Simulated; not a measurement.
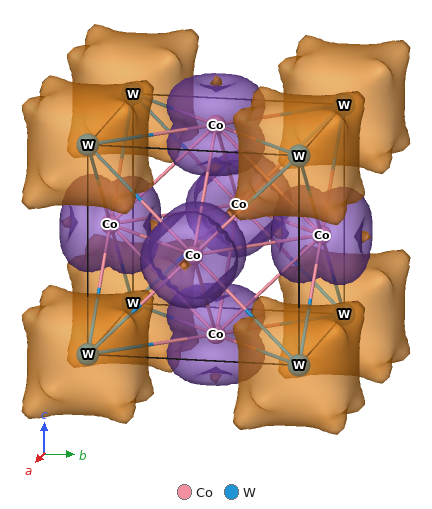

The picture shows: Co₃W. Isosurfaces of the spin density (up minus down) at +0.02 (orange) and −0.02 e/Å³ (purple), seen slightly off an axis. Sticks mark near contacts.

Space group Pm-3m; a cell that goes back to a database of computed crystals (as listed there, or changed since), not necessarily the ambient phase; spin-polarised.

Computed with DFT r2SCAN, scalar-relativistic, plane waves, PAW.

Core electrons are frozen (PAW), and the valence fields are smoothed inside the atomic spheres.

```yaml
crystal:
  lattice:
    - [3.56466, 0.00000, 0.00000]
    - [0.00000, 3.56466, 0.00000]
    - [0.00000, 0.00000, 3.56466]
  atoms:
    - { symbol: Co, position: [0.50000, 0.50000, 0.00000] }
    - { symbol: Co, position: [0.50000, 0.00000, 0.50000] }
    - { symbol: Co, position: [0.00000, 0.50000, 0.50000] }
    - { symbol: W, position: [0.00000, 0.00000, 0.00000] }
```

Where is the spin, and how is it ordered?

Answer. The largest spin moments sit on Co: −0.5 μB (×3) in one cell of 4 atoms, with smaller moments on other sites: W (up to +0.18 μB): parallel moments on the main sites in this solution. The cell of the calculation (4 atoms) carries 1.0 μB of net spin moment.

Run time: a run of the calculation behind this (4 atoms in its input, 2 SCF iterations) took 2.8 min (wall time) on one thread of Intel Xeon at 2.7 GHz, with a peak memory of 0.78 GiB. Command: `dft run input.yaml --threads 1 --pin off --max-ram 2560MiB --backend cpu --events-out ev --progress --plain --runs-dir out`. The host was shared, and the program was a development build.
